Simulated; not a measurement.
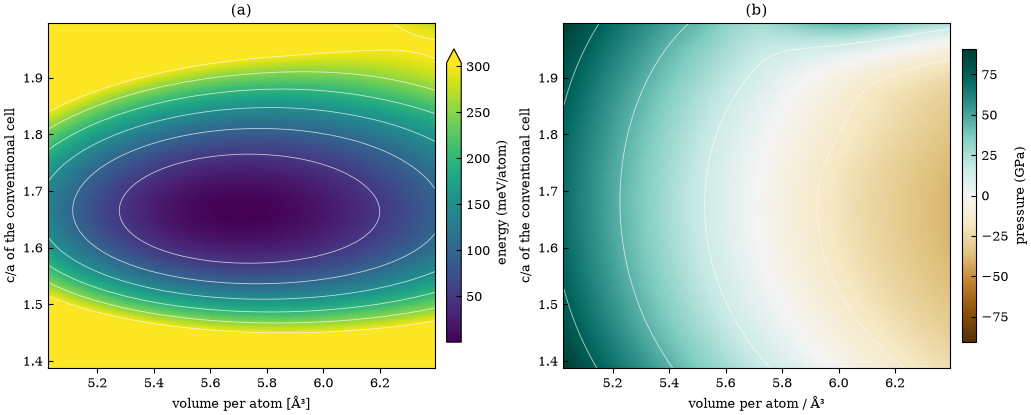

C (P6_3/mmc, No. 194; 4 atoms in the cell). The energy is mapped over volume and the cell's shape. First axis: volume per atom. Second axis: c/a of the conventional cell. Relaxed at each point: the atoms inside the fixed cell. The grid has 9 × 9 points. Points are written as (first, second). Energies are in meV/atom, from the lowest grid point. The band gap closes in part of the range. The calculation used DFT PBE, scalar-relativistic, plane waves, PAW. Settings: cutoff 520 eV, k-mesh 12×12×6 in the order of the run's cell vectors, gaussian smearing 0.05 eV, no spin polarisation.

Panel (a) is the energy; panel (b) is the computed pressure, in GPa.

Drawn: a smooth colour map with a few white contour lines, one colour for all values above the top of the scale. Between grid points the surface is interpolated.

> How does the pressure vary over the map, and what is it at the lowest grid point?

It runs from −40 GPa at (6.395 Å³, 1.664) to 91 GPa at (5.024 Å³, 1.387). At the lowest grid point, (5.709 Å³, 1.664), it is 0 GPa. The pressure is minus the slope of the energy with volume, so it vanishes at the true minimum, which need not be a grid point.

PAW datasets: the set soft_1.

The run behind this (4 atoms in its input) took 4.7 min of wall time on one thread of Intel Xeon 6975P-C (Granite Rapids). Launch command: `dft run input.yaml --threads 1 --pin off --max-ram 2048MiB --backend cpu --events-out ev --progress --plain --runs-dir out`. The host was shared with other jobs. The program was a development build.
